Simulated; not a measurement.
System: AlGaN₂, space group P-4m2 (No. 115).

Input of the run:
```
crystal:
  lattice:
    - [3.0789624337, 0.0, 0.0]
    - [0.0, 3.0789624337, 0.0]
    - [0.0, 0.0, 4.3295737051]
  atoms:
    - { symbol: Al, position: [0.5, 0.5, 0.5] }
    - { symbol: Ga, position: [0.0, 0.0, 0.0] }
    - { symbol: "N", position: [0.5, 0.0, 0.7399132894] }
    - { symbol: "N", position: [0.0, 0.5, 0.2600867106] }
basis:
  ecutwfc: 420
kpoints:
  mp_grid: { grid: [8, 8, 6] }
hamiltonian:
  xc: lda
scf:
  occupations: { method: fixed }
output:
  eigenvalues: true
phonons:
  method: dfpt
  dielectric: true
  rigid_motions: translations
  eigenvectors: true
```

Command:
```bash
dft run input.yaml --threads 1 --pin off --max-ram 3072MiB --backend cpu --events-out ev --progress --plain --runs-dir out
```

Method: optical phonons of an insulator on the approach to the zone centre along x, y and z with the field of polar modes, imaginary frequencies are negative; plane waves with PAW datasets. Level: LDA, no spin polarisation.

wave cutoff 420 eV; k mesh 8×8×6; occupations fixed; pressure 8 GPa.

Predict the polar optical modes, transverse and longitudinal, for each direction of approach to the zone centre.

Along x the polar lines lie at 460.7, 615.0, 660.9, 670.3, 719.1, 865.3 cm⁻¹; along y the polar lines lie at 460.7, 615.0, 660.9, 670.3, 719.1, 865.3 cm⁻¹; along z the polar lines lie at 615.0, 719.1, 861.8 cm⁻¹ (lines above 2 % of the strongest).

```
at  frequency (cm⁻¹)  degeneracy  dipole strength ((D/Å)²/amu)
 x             258.8           1                         0.146
 x             260.4           1                         0.042
 x             460.7           1                          1.73
 x             615.0           1                          18.1
 x             660.9           1                          28.3
 x             670.3           1                          1.55
 x             719.1           1                          10.8
 x             735.2           1                             0
 x             865.3           1                          27.5
 y             258.8           1                         0.146
 y             260.4           1                         0.042
 y             460.7           1                          1.73
 y             615.0           1                          18.1
 y             660.9           1                          28.3
 y             670.3           1                          1.55
 y             719.1           1                          10.8
 y             735.2           1                             0
 y             865.3           1                          27.5
 z             258.8           2                         0.292
 z             468.9           1                         0.304
 z             615.0           2                          36.2
 z             719.1           2                          21.6
 z             735.2           1                             0
 z             861.8           1                          29.7
```

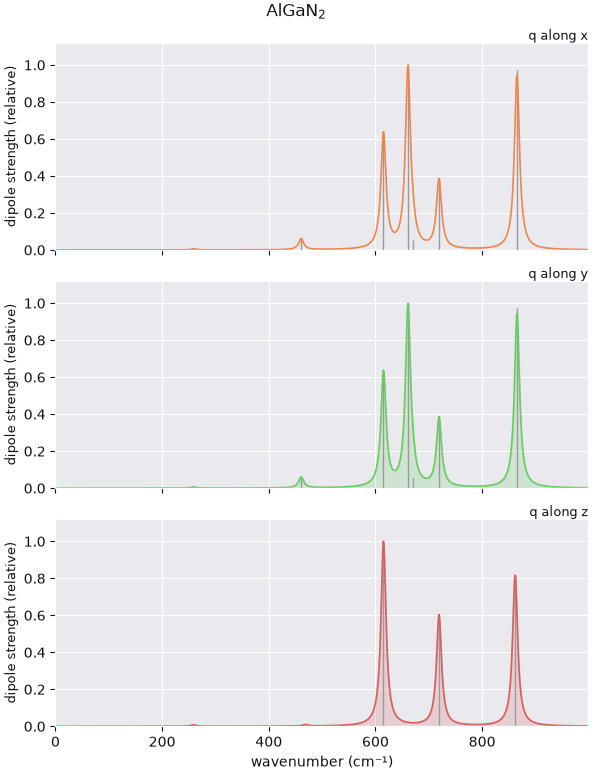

Lines are broadened by Lorentzians of 11 cm⁻¹ full width; each panel is scaled to its strongest line.

Limits of the calculation: response not fully shown to be converged on the k mesh.

Timing: the LDA phonon run behind this took 1.7 min of wall time on one thread of Intel Xeon Platinum 8488C (Sapphire Rapids), with a peak memory of 0.9 GiB. The host was shared, so the time is rough. The program was a development build.
